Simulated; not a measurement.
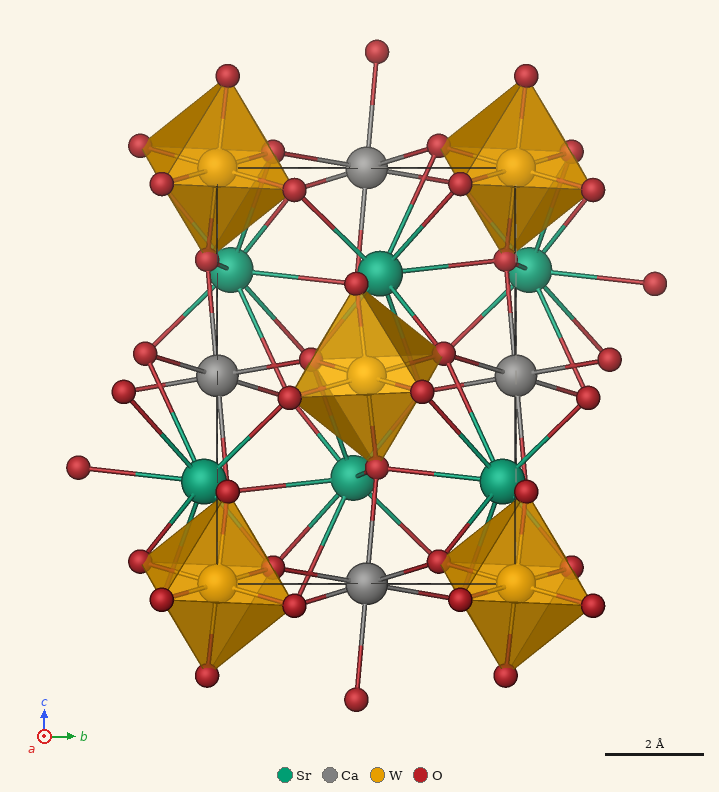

Polyhedral model, viewed along the a axis. One conventional unit cell is drawn solid; the view covers 2×1×1 cells. Some neighbours outside the box are added.

Unit-cell dimensions: a = 5.962 Å, b = 6.138 Å, c = 10.397 Å, α = 90.00°, β = 124.71°, γ = 90.00°.

The composition is Sr₂CaWO₆.

Q: Give the coordination environment of Sr.

A: Each Sr has eight O at about 2.6 to 3.1 Å.

Q: What does the coordination shell of Ca look like?

A: Six O in an octahedral arrangement at about 2.4 Å.

Q: In how many dimensions do the bonds extend?

A: With all bonds counted the structure is a three-dimensional framework. Leaving out the bonds to Ca and Sr, what remains is separate WO6 groups.

Q: What polyhedra appear, and what do they share?

A: The polyhedra are WO6 octahedra; they share no atoms with one another.

Provenance: a structure based on an entry of the Crystallography Open Database. It was relaxed at fixed volume with the program, DFT PBE+U, scalar-relativistic, plane waves, PAW.

At this level of theory the cell isn't at rest (stretched, at -9 GPa), so its distances can differ from those at equilibrium, the more so the softer the solid.

The PBE+U fixed-volume relaxation behind this (20 atoms in its input) took 1.8 min of wall time on 4 threads of Intel Xeon 6975P-C (Granite Rapids), with a peak memory of 2.2 GiB. The command was `dft run input.yaml --threads 4 --pin off --max-ram 10240MiB --backend cpu --events-out ev --progress --plain --runs-dir out`. The host was shared, so the time is rough. The program was a development build.
